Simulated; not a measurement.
# What a change does: single-point calculation on TaN

System: TaN (I4mm, 2 atoms in the cell).
Method of the first run: DFT PBE, scalar-relativistic, plane waves, PAW, no spin polarisation.

The structure derives from an entry of the Crystallography Open Database. Text and figures count atoms from 1; the logs count them from 0 in places.

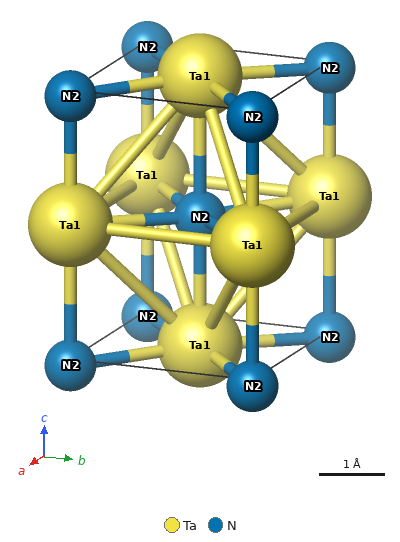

Figure 1. The structure as given in the input (ball-and-stick view of the cell 2 times as large as that of the calculation, set on its symmetry axes, seen slightly off an axis; atoms are numbered from 1 in the order of the input). An atom can appear more than once, as a periodic image. Near neighbours in the periodic cell (some may lie outside the picture): Ta has 6 N at 2.08 to 2.28 Å and 12 Ta at 3.08 Å; N has 6 Ta at 2.08 to 2.28 Å.

Input file, the first run:
```yaml
crystal:
  lattice:
    - [0.0, 2.179, 2.179]
    - [2.179, 0.0, 2.179]
    - [2.179, 2.179, 0.0]
  atoms:
    - { symbol: Ta, position: [0.5, 0.5, 0.5] }
    - { symbol: "N", position: [0.0229463056, 0.0229463056, -0.0229463056] }
basis:
  ecutwfc: 420
kpoints:
  mp_grid: { grid: [18, 18, 18] }
hamiltonian:
  xc: pbe
scf:
  occupations: { method: gaussian, width: 0.15 }
output:
  forces: true
  stress: true
  eigenvalues: true
```

Launched with:
```bash
dft run input.yaml --threads 1 --pin off --max-ram 2560MiB --backend cpu --events-out ev --progress --plain --runs-dir out
```

Hardware: 1 thread of Intel Xeon (Granite Rapids), 32 GiB of memory available, shared host.

Output, shortened to warnings, some set-up lines, iterations and results (the first run):
```
Basis set: ecut = 420 eV, 411 PW (Γ), exchange–correlation on 48×48×48 points (8 copies of the dense FFT grid, shifted against one another)
Symmetry: 8 space group operations
k-points: 480 of 5832 (time reversal used)
Initial density: superposition of atomic densities (neutral atoms: chi_scale 0, normalization atom), corrected by the library's trained network
[...]
SCF iter   1: F=—  HF=-10317.838281 eV  |F-HF|=—  |Δ(HF+E_count)|=         —  Δρ=3.15e-3  dr2=1.62e-3  ethr=1.77e-3  ⟨swp⟩=5.4  Hψ=31096  notcnv=0
SCF iter   2: F=—  HF=-10317.838828 eV  |F-HF|=—  |Δ(HF+E_count)|=   5.47e-4  Δρ=1.90e-3  dr2=6.85e-4  ethr=8.99e-6  ⟨swp⟩=2.1  Hψ=12279  notcnv=0
SCF iter   3: F=—  HF=-10317.838836 eV  |F-HF|=—  |Δ(HF+E_count)|=   8.23e-6  Δρ=5.27e-4  dr2=3.09e-5  ethr=3.81e-6  ⟨swp⟩=2.4  Hψ=9307  notcnv=0
SCF iter   4: F=—  HF=-10317.838821 eV  |F-HF|=—  |Δ(HF+E_count)|=   1.45e-5  Δρ=1.91e-4  dr2=2.73e-6  ethr=1.72e-7  ⟨swp⟩=2.2  Hψ=10104  notcnv=0
SCF iter   5: F=—  HF=-10317.838821 eV  |F-HF|=—  |Δ(HF+E_count)|=   7.86e-7  Δρ=4.61e-5  dr2=2.22e-7  ethr=1.52e-8  ⟨swp⟩=2.1  Hψ=10351  notcnv=0
SCF iter   6: F=-10317.838821 eV  HF=-10317.838821 eV  |F-HF|=2.01e-8  |Δ(HF+E_count)|=   8.64e-8  Δρ=1.75e-5  dr2=2.74e-8  ethr=5.56e-10  ⟨swp⟩=4.4  Hψ=22213  notcnv=0
SCF 1 converged in 6 iterations: F = -10317.838821 eV  dr2 = 2.74e-8
SCF converged after 6 iterations
Free energy (F): -10317.838821 eV
Harris-Foulkes:  -10317.838821 eV  (|F-HF|=2.01e-8)
Internal energy: -10317.829967 eV  (E = F + TS)
E sigma→0 (E₀):  -10317.834394 eV
Entropy (-TS):   -0.008853 eV (-4.427 meV/atom)
Fermi energy:    22.338748 eV
--- Per-component energies (eV) ---
  E_band       = -33.617729
  E_kinetic    = 503.820574
  E_local      = -566.856835  (includes V_loc(G=0)·N_el)
  E_nonlocal   = 60.583195
  E_hartree    = 192.910549
  E_xc         = -280.933954
  E_vxc        = -283.720391  (∫ρ·V_xc dr)
  E_paw        = -8524.786937  (= ΣΔE_a)
  E_vpaw       = -133.262839  (= ΣTr[D̂ρ^β])
  E_aug_tail   = 0.000240  (compensation charges beyond the density's cutoff)
  E_ewald      = -1702.566799
  E_smearing   = -0.008853  (= −TS)
  E_closure    = 0.000000  (closes the sum)
  Σ components = -10317.838821   (vs F -10317.838821, Δ=0.00e0)
--- Forces (eV/Å), atoms counted from 1 ---
  atom   1  Ta     0.00000000     0.00000000     0.97844957
  atom   2  N      0.00000000     0.00000000    -0.97846035
  max |Σ_I F_I| component: 1.08e-5 eV/Å
--- Stress (GPa, compression-positive) ---
       14.571144       0.000000       0.000000
        0.000000      14.571144       0.000000
        0.000000       0.000000      20.009263
  P = ⅓ Tr σ = 16.3839 GPa (163.839 kbar)
```

The second run used a changed input.

The two runs side by side:

| quantity | the first run | the second run |
| --- | --- | --- |
| outcome | converged | converged |
| free energy per atom (eV) | −5158.9194 | −5158.9299 |
| energy per atom, smearing taken to zero (eV) | −5158.9172 | −5158.9276 |
| gap on the mesh (eV) | 0.00 | 0.00 |
| pressure (GPa) | 16.38 | 15.58 |
| largest force (eV/Å) | 0.978 | 0.709 |
| SCF iterations | 6 | 6 |
| irreducible k-points | 480 | 480 |
| plane waves at Γ | 411 | 411 |
| wall time (shared host) | 5.3 s | 8.1 s |

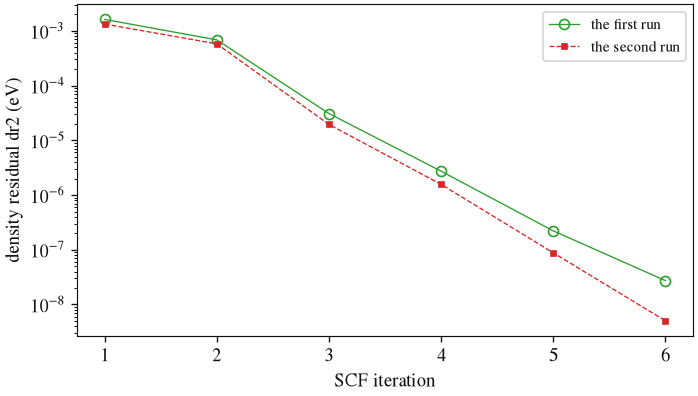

Figure 2. Convergence of the two runs: density residual dr2 against the SCF iteration. The first run takes 6 iterations in all, and the second run takes 6.

What was changed in the input?

The change (lines with − go, lines with + come):
```diff
-    - { symbol: "N", position: [0.0229463056, 0.0229463056, -0.0229463056] }
+    - { symbol: "N", position: [-0.0172097292, -0.0172097292, 0.0172097292] }
```

With the same functional and potentials, the second run lies 10.5 meV per atom lower. The pressure goes from 16.38 to 15.58 GPa. The largest force goes from 0.978 to 0.709 eV/Å. The number of SCF iterations is the same. On the same kind of shared host the second run took about 1.5 times as long.

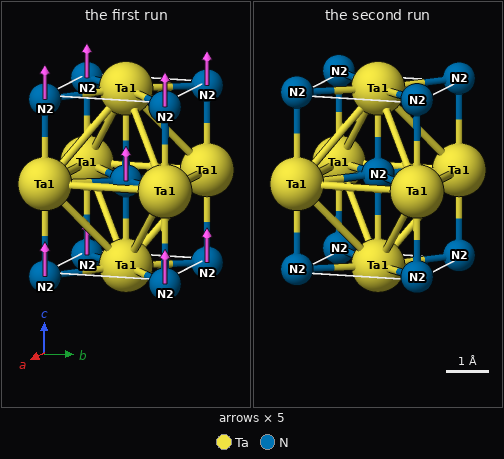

Figure 3. The two input geometries at one scale (ball-and-stick view of the cell 2 times as large as that of the calculation, set on its symmetry axes, seen slightly off an axis). The pink arrows on the first give the shifts of the atoms relative to the cell, magnified 5 times. N2 moves most: 0.17 Å. Ta stays in place. The lattice vectors keep their values. Among the contacts that change: Ta1–N2 2.079 → 2.254 Å.

Output, shortened to warnings, some set-up lines, iterations and results (the second run):
```
Basis set: ecut = 420 eV, 411 PW (Γ), exchange–correlation on 48×48×48 points (8 copies of the dense FFT grid, shifted against one another)
Symmetry: 8 space group operations
k-points: 480 of 5832 (time reversal used)
Initial density: superposition of atomic densities (neutral atoms: chi_scale 0, normalization atom), corrected by the library's trained network
[...]
SCF iter   1: F=—  HF=-10317.860245 eV  |F-HF|=—  |Δ(HF+E_count)|=         —  Δρ=2.80e-3  dr2=1.33e-3  ethr=1.77e-3  ⟨swp⟩=5.3  Hψ=72842  notcnv=0  defer=141
SCF iter   2: F=—  HF=-10317.859860 eV  |F-HF|=—  |Δ(HF+E_count)|=   3.85e-4  Δρ=1.73e-3  dr2=5.79e-4  ethr=7.39e-6  ⟨swp⟩=1.3  Hψ=12349  notcnv=0  defer=141
SCF iter   3: F=—  HF=-10317.859873 eV  |F-HF|=—  |Δ(HF+E_count)|=   1.31e-5  Δρ=3.47e-4  dr2=1.95e-5  ethr=3.22e-6  ⟨swp⟩=2.2  Hψ=9240  notcnv=0  defer=141
SCF iter   4: F=—  HF=-10317.859866 eV  |F-HF|=—  |Δ(HF+E_count)|=   6.81e-6  Δρ=1.12e-4  dr2=1.57e-6  ethr=1.08e-7  ⟨swp⟩=2.0  Hψ=8978  notcnv=0  defer=141
SCF iter   5: F=-10317.859866 eV  HF=-10317.859867 eV  |F-HF|=6.29e-8  |Δ(HF+E_count)|=   2.56e-7  Δρ=2.31e-5  dr2=8.82e-8  ethr=8.73e-9  ⟨swp⟩=2.6  Hψ=10474  notcnv=0  …
SCF iter   6: F=-10317.859867 eV  HF=-10317.859867 eV  |F-HF|=3.37e-9  |Δ(HF+E_count)|=   2.62e-8  Δρ=6.46e-6  dr2=5.06e-9  ethr=4.90e-10  ⟨swp⟩=5.8  Hψ=35116  notcnv=0
SCF 1 converged in 6 iterations: F = -10317.859867 eV  dr2 = 5.06e-9
SCF converged after 6 iterations
Free energy (F): -10317.859867 eV
Harris-Foulkes:  -10317.859867 eV  (|F-HF|=3.37e-9)
Internal energy: -10317.850693 eV  (E = F + TS)
E sigma→0 (E₀):  -10317.855280 eV
Entropy (-TS):   -0.009174 eV (-4.587 meV/atom)
Fermi energy:    22.348459 eV
--- Per-component energies (eV) ---
  E_band       = -33.621368
  E_kinetic    = 503.699653
  E_local      = -565.913328  (includes V_loc(G=0)·N_el)
  E_nonlocal   = 60.521429
  E_hartree    = 192.493617
  E_xc         = -280.910173
  E_vxc        = -283.690205  (∫ρ·V_xc dr)
  E_paw        = -8524.756500  (= ΣΔE_a)
  E_vpaw       = -133.226563  (= ΣTr[D̂ρ^β])
  E_aug_tail   = 0.000243  (compensation charges beyond the density's cutoff)
  E_ewald      = -1702.985633
  E_smearing   = -0.009174  (= −TS)
  E_closure    = 0.000000  (closes the sum)
  Σ components = -10317.859867   (vs F -10317.859867, Δ=0.00e0)
--- Forces (eV/Å), atoms counted from 1 ---
  atom   1  Ta    -0.00000000     0.00000000    -0.70914863
  atom   2  N      0.00000000     0.00000000     0.70915324
  max |Σ_I F_I| component: 4.61e-6 eV/Å
--- Stress (GPa, compression-positive) ---
       14.557608       0.000000       0.000000
        0.000000      14.557608       0.000000
        0.000000       0.000000      17.636807
  P = ⅓ Tr σ = 15.5840 GPa (155.840 kbar)
```

For both runs: Spin–orbit coupling is left out, which matters for Ta. For the first run: The cell is under a pressure of 16.4 GPa at this level, so it is not at its volume of zero pressure. For the second run: The cell is under a pressure of 15.6 GPa at this level, so it is not at its volume of zero pressure.
